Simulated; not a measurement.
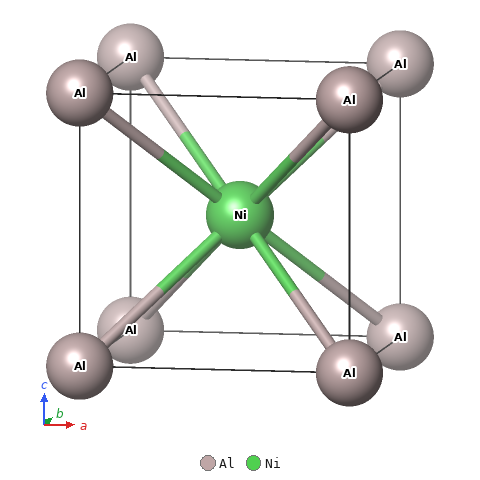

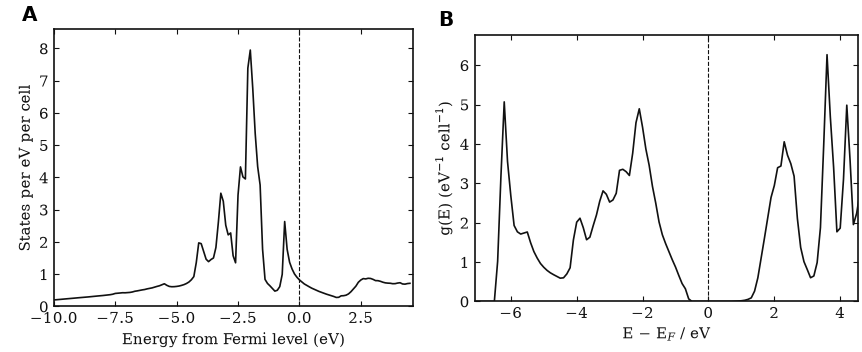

The first picture shows a structure, the second two computed total densities of states of different materials (energies from the Fermi level, put mid-gap where there is a gap). The structure was calculated with DFT r2SCAN, scalar-relativistic, plane waves, PAW, spin-polarised.

> Which plot belongs to the structure shown?

A. The structure is AlNi, space group P4/mmm, 2 atoms in the cell, and the calculation gives a metal. The other plot: B is InP, space group P6_3mc (No. 186), 4 atoms in the cell (r2SCAN, gap 1.1 eV).

Run times: of two timed runs behind this (r2SCAN single point), the shorter took 2.9 min of wall time and the longer 3.6 min, on one thread of AMD EPYC 7571 or Arm Neoverse V1. Shared hosts; development build.
